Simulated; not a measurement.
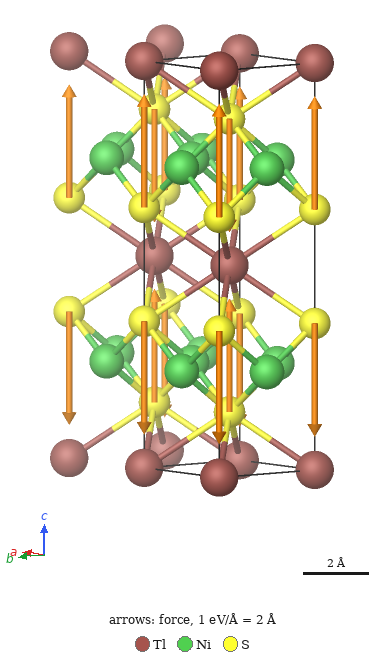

Starting geometry of a crystal of TlNi$_{2}$S$_{2}$ (set up in I4/mmm) (coarse preliminary run) with the computed forces as orange arrows. Style: ball-and-stick. Shown: the conventional cell (2 times the calculation's cell), repeated 2 × 1 × 1 with one cell outlined, from a free direction. Lengths and directions refer to the drawn axes.

Computed with an electronic-structure code, DFT PBE+D3(BJ), scalar-relativistic, plane waves, PAW. Set-up: plane-wave cutoff 420 eV; k-point mesh 8 × 8 × 8; occupations gaussian; smearing width 0.1 eV; no spin polarisation; cell and atoms relaxed; force threshold 0.05 eV/Å; at most 80 steps.

Question: Is this structure relaxed? If not, where do the atoms go?

Answer: It isn't relaxed: the largest force vector, on S atoms, is 1.78 eV/Å. The atoms end up moving mostly along the starting forces (cosine between the two patterns 1.00). The largest moves relative to the cell, 0.16 Å, are those of S atoms. Ni and Tl stay in place. The drawn cell changes as follows: a = b 3.792 → 3.743 Å (−1.3 %), c 12.770 → 12.619 Å (−1.2 %); the volume changes by −3.7 %. Some distances before and after: Ni–S 2.360 → 2.236 Å, S–Tl 3.223 → 3.276 Å. Among the angles between lasting bonds that change: Ni–S–Ni 106.9° → 113.6°, S–Ni–S 106.9° → 113.6°, Ni–S–Ni 69.2° → 72.6°. The space group stays I4/mmm (No. 139). After 4 accepted moves (5 points after the start) the energy has fallen by 82.0 meV per atom. The largest force component goes from 1.8 to 0.029 eV/Å. Pressure: −7.50 GPa at the start and −0.01 GPa at the end. The SCF was repeated once at an unchanged geometry on a basis and grid sized afresh for the cell, which shifted the energy by 0.2 meV per atom at most. The run took 72 s on 1 thread of Arm Neoverse V1 (shared host), peak memory 0.46 GiB.
